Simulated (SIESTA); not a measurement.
# Si: 7 runs along one coordinate

System: Si (4 atoms in the cell).
Method: Kohn-Sham DFT of a periodic cell, PBEsol, PseudoDojo 0.4 standard, converted to PSML, no spin polarisation (SIESTA 5.4.2).

The 7 runs differ only in the geometry, by an even scaling of the cell at fixed fractional positions. The structure derives from a Materials Project entry.

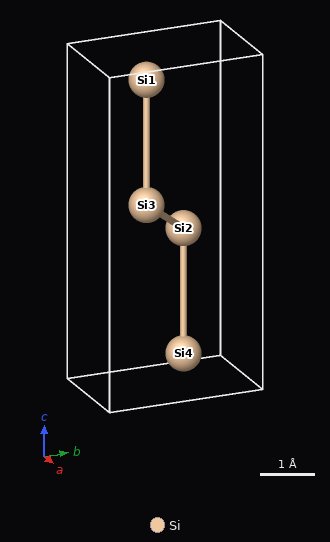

Figure 1. The structure of run 4 (ball-and-stick view of the cell of the calculation, seen slightly off an axis; atoms are numbered from 1 in the order of the input). An atom can appear more than once, as a periodic image.

## Input of run 4
```
SystemName                      Si
SystemLabel                     Si
NumberOfSpecies                 1
NumberOfAtoms                   4
%block ChemicalSpeciesLabel
  1  14 Si
%endblock ChemicalSpeciesLabel

LatticeConstant                 1.0 Ang
%block LatticeVectors
     3.8313174605     0.0000000000     0.0000000000
    -1.9156587303     3.3180182508     0.0000000000
     0.0000000000     0.0000000000     6.3326220002
%endblock LatticeVectors
AtomicCoordinatesFormat         Fractional
%block AtomicCoordinatesAndAtomicSpecies
     0.6666666667     0.3333333333     0.9369905000  1  Si
     0.3333333333     0.6666666667     0.4369905000  1  Si
     0.6666666667     0.3333333333     0.5630095000  1  Si
     0.3333333333     0.6666666667     0.0630095000  1  Si
%endblock AtomicCoordinatesAndAtomicSpecies

%block kgrid.MonkhorstPack
    8   0   0  0.0
    0   8   0  0.0
    0   0   4  0.0
%endblock kgrid.MonkhorstPack
XC.Functional                   GGA
XC.Authors                      PBEsol
PAO.BasisSize                   DZP
PAO.EnergyShift                 0.003 Ry
Mesh.Cutoff                     500 Ry
OccupationFunction              FD
ElectronicTemperature           0.05 eV
MaxSCFIterations                120
SCF.MustConverge                false
SCF.Mixer.Method                Pulay
SCF.Mixer.Weight                0.25
SCF.Mixer.History               8
SCF.DM.Tolerance                5.0e-05
SCF.H.Tolerance                 1.0e-03 eV
WriteForces                     true
Charge.Mulliken                 end
```

Command:
```bash
siesta Si.fdf > Si.out 2>&1
```

Lattice vectors (Å) and fractional positions of run 4:
```
   3.831317    0.000000    0.000000
  -1.915659    3.318018    0.000000
   0.000000    0.000000    6.332622
Si  0.666667  0.333333  0.936990
Si  0.333333  0.666667  0.436990
Si  0.666667  0.333333  0.563010
Si  0.333333  0.666667  0.063009
```

Run 2 differs from it as follows:
```diff
-     3.8313174605     0.0000000000     0.0000000000
-    -1.9156587303     3.3180182508     0.0000000000
-     0.0000000000     0.0000000000     6.3326220002
+     3.7795365527     0.0000000000     0.0000000000
+    -1.8897682764     3.2731746692     0.0000000000
+     0.0000000000     0.0000000000     6.2470355356
```

## Results, with one run withheld

```csv
run,volume per atom (Å³),"free energy per atom, from the lowest run given (meV)",pressure (GPa),gap on the mesh (eV)
1,18.918,30.01,7.50,0.20
2,19.321,?,?,?
3,19.723,4.54,2.83,0.29
4,20.126,0.00,0.84,0.33
5,20.528,0.23,−0.97,0.37
6,20.931,4.78,−2.61,0.41
7,21.333,13.23,−4.08,0.44
```

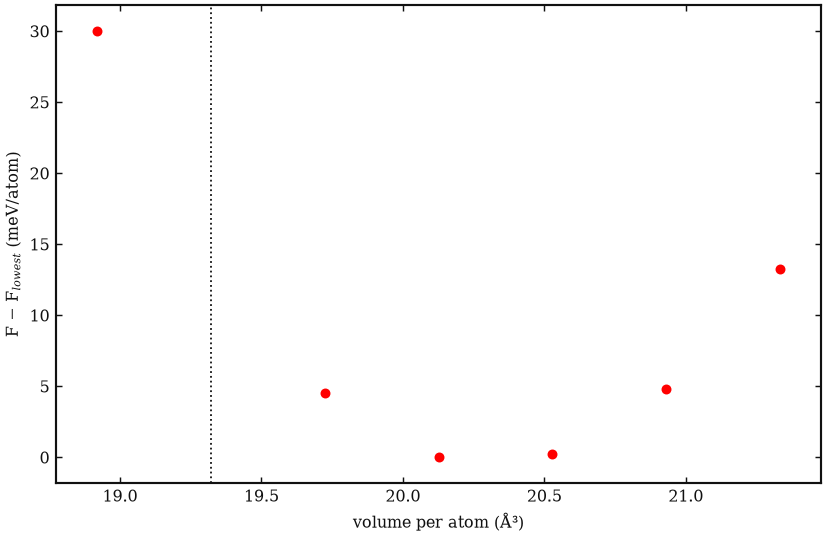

Figure 2. Free energy per atom of the runs given; the dotted line marks run 2.

What should run 2 give?

A cubic polynomial in V^(−2/3) (the Birch–Murnaghan form), fitted to the 6 runs given, misses them by under 0.01 meV per atom. With x = V^(−2/3) − 0.13467 Å⁻², it reads F = −0.38926 + 449.59 x + 7.231e+05 x² + 1.0598e+05 x³ (meV per atom). At run 2 it gives 14.34 meV per atom, and the run itself gives 14.34. The slope of the fit gives a pressure −dF/dV of 5.03 GPa there, and the run prints 5.03 GPa. The fit has its minimum at 20.305 Å³ per atom, where V d²F/dV² gives 91.5 GPa. Cell shape and fractional positions are held, so this is the stiffness under even scaling; the relaxed bulk modulus wasn't computed. The gap on the mesh goes, without turning, from 0.20 eV in run 1 to 0.44 eV in run 7; run 2 has 0.25 eV. These are gaps of this functional on this mesh, which can miss the band edges; they aren't the measured gap.

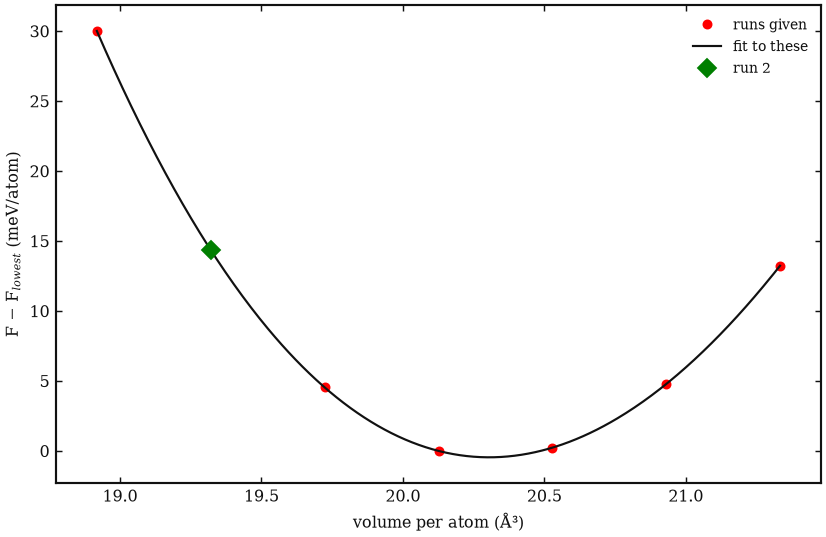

Figure 3. The fit and the withheld run.

## Some lines of the output (run 2)
```
[...]
outcell: Cell volume (Ang**3)        :     77.2826
stepf: Fermi-Dirac step function
siesta: Etot    =      -459.966007
siesta: FreeEng =      -459.966074
        iscf     Eharris(eV)        E_KS(eV)     FreeEng(eV)     dDmax    Ef(eV) dHmax(eV)
siesta: E_KS(eV) =             -460.0137
siesta: E_KS - E_eggbox =      -460.0137
siesta: Etot    =      -460.013717
siesta: FreeEng =      -460.014293
siesta:         Fermi =      -5.106237
siesta: Cell volume =         77.282597 Ang**3
    Orbital volume contribution        =           4.540843 eV
```

Notes: Points of doubt noted for this run: mulliken charges of long orbitals. With a small basis of atomic orbitals these values can differ much from converged plane-wave results.

Timing: 7 timed runs behind this (PBEsol single point; inputs of 4 atoms) took 44 to 54 s of wall time each (median 49 s), on one thread of Arm Neoverse V1. Launch command of the longest: `siesta < Si.fdf > Si.out 2>&1`. The hosts were shared with other jobs, which can slow a run.
